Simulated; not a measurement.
Ti3O

```
Ti O
1.0
     5.09957    0.00000    0.00000
    -2.54979    4.41636    0.00000
     0.00000    0.00000    9.37284
Ti O
12 4
Direct
  0.33385 0.00595 0.11848
  0.99405 0.32790 0.11848
  0.67210 0.66615 0.11848
  0.99405 0.66615 0.38152
  0.67210 0.00595 0.38152
  0.33385 0.32790 0.38152
  0.66615 0.99405 0.88152
  0.00595 0.67210 0.88152
  0.32790 0.33385 0.88152
  0.00595 0.33385 0.61848
  0.32790 0.99405 0.61848
  0.66615 0.67210 0.61848
  0.66667 0.33333 0.25000
  0.33333 0.66667 0.75000
  0.00000 0.00000 0.25000
  0.00000 0.00000 0.75000
```

Space group P-31c; computed without spin polarisation.

Theory: DFT PBEsol, scalar-relativistic, plane waves, PAW.

Core electrons are frozen (PAW), and the valence fields are smoothed inside the atomic spheres.

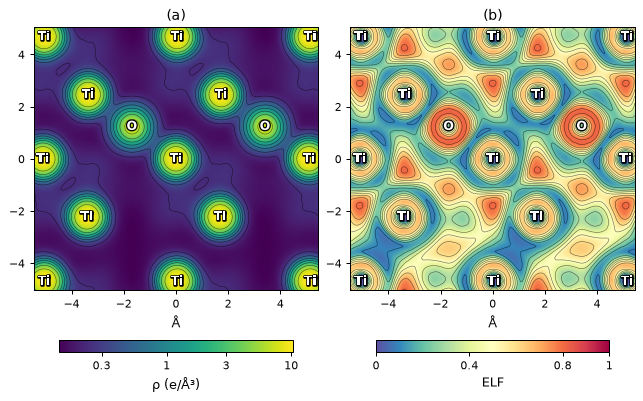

Figure 1. (a) valence charge density (pseudo); (b) ELF on the (100) plane of the conventional cell.

Q: What do the fields say about this system?

A:
- The section cuts through Ti and O sites.
- Ti–O (2.09 Å): ρ is about 0.48 e/Å³ halfway; the ELF peaks at about 0.80 in the valence shell of O, 0.6 Å from its nucleus, and is about 0.10 at the midpoint (no localised pair shows between them).
- Ti–Ti (2.79 Å): the density is about 0.23 e/Å³ at the midpoint; the ELF is about 0.25 at the midpoint; no localised pair shows between them.
- Ti–Ti (2.96 Å): the density is about 0.17 e/Å³ at the midpoint; the ELF is about 0.10 at the midpoint; no localised pair shows between them.
- Ti–Ti (3.01 Å): the density is about 0.17 e/Å³ at the midpoint; the ELF is about 0.15 at the midpoint; no shared electron pair shows on this line.
- Between the atoms the lowest density in this plane is 0.14 e/Å³.
- The ELF has a maximum of about 0.80 in the space between the atoms, 1.7 Å from four Ti atoms, on no atom or two-centre bond.
- The features right at Ti lie inside the PAW spheres, where the map follows smoothed inner orbitals and isn't to be read closely.

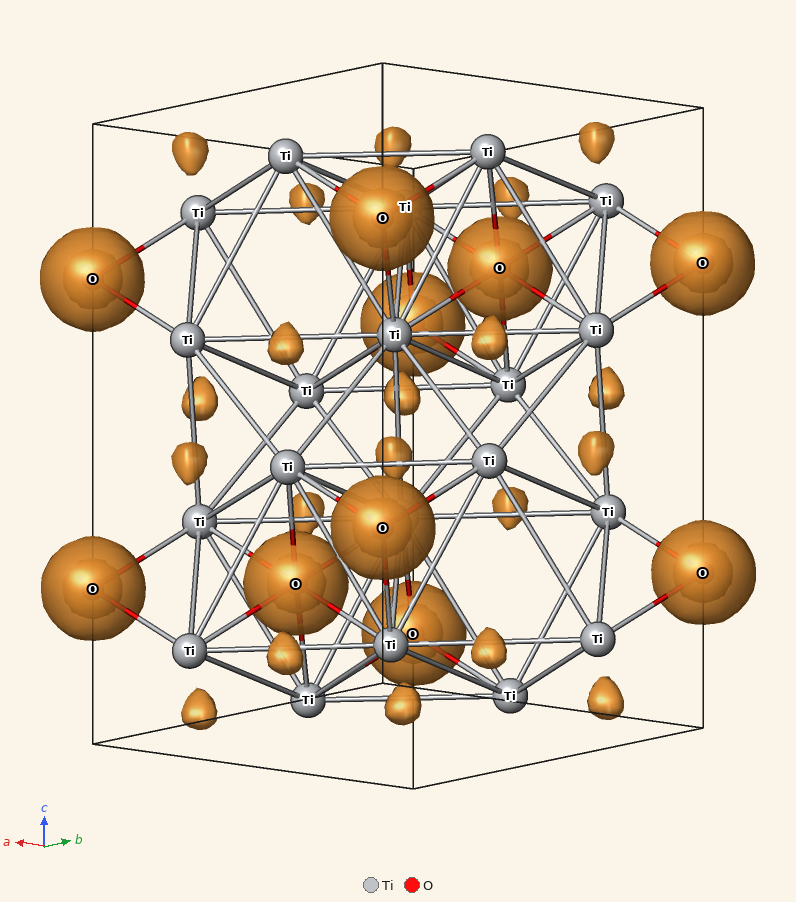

Figure 2. Isosurface of the electron localisation function at 0.75 (orange), seen at an oblique angle. Core shells and regions of very low density are left out. Sticks mark near contacts.

Q: Describe the localisation domains.

A: The ELF exceeds this value in four regions wrapped around O (the valence shell of each) and twelve pockets between the atoms, centred on no nucleus (multi-centre or interstitial), counted in one cell of 16 atoms. Any copies at cell faces, edges or corners count once.

Q: Metal or insulator at this level of theory?

A: It has no gap at the Fermi level in this calculation; for some compounds with open d or f shells that is a failure of the functional, or of the magnetic order tried, and not a property.

Cost: the PBEsol single point behind this (16 atoms in its input) took 2.6 min on 4 threads of Arm Neoverse N1, with a peak memory of 2.2 GiB. Launch command: `dft run input.yaml --threads 4 --pin off --max-ram 10240MiB --backend cpu --events-out ev --progress --plain --runs-dir out`. The host was shared with other jobs. The program was a development build.
